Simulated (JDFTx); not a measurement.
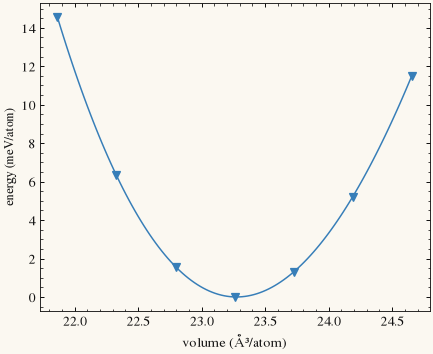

Computed with JDFTx 1.7.0 (patched build): plane-wave DFT, no spin polarisation; energies at scaled volumes of the given cell, shape and fractions fixed, counted from the fit's minimum, third-order Birch-Murnaghan fit. Level: PBE.

k mesh 7×7×7; occupations Fermi–Dirac; smearing width 0.05 eV; potentials PseudoDojo SR PBE 0.5 standard; wave cutoff 1143 eV; density cutoff 9143 eV.

Cell as given: a = 3.596 Å, b = 3.596 Å, c = 3.596 Å, α = 90.00°, β = 90.00°, γ = 90.00°; 2 atoms.

Energy against volume for MgSc, space group Pm-3m (No. 221).

A third-order Birch–Murnaghan fit gives V0 = 23.27 Å³/atom, B0 = 49.4 GPa and B′ = 3.8. The energy is 14.57 meV/atom at volume 21.86 Å³/atom and 11.51 meV/atom at 24.65 Å³/atom; the lowest computed point is at volume 23.26 Å³/atom (0.01 meV/atom), in a single well.
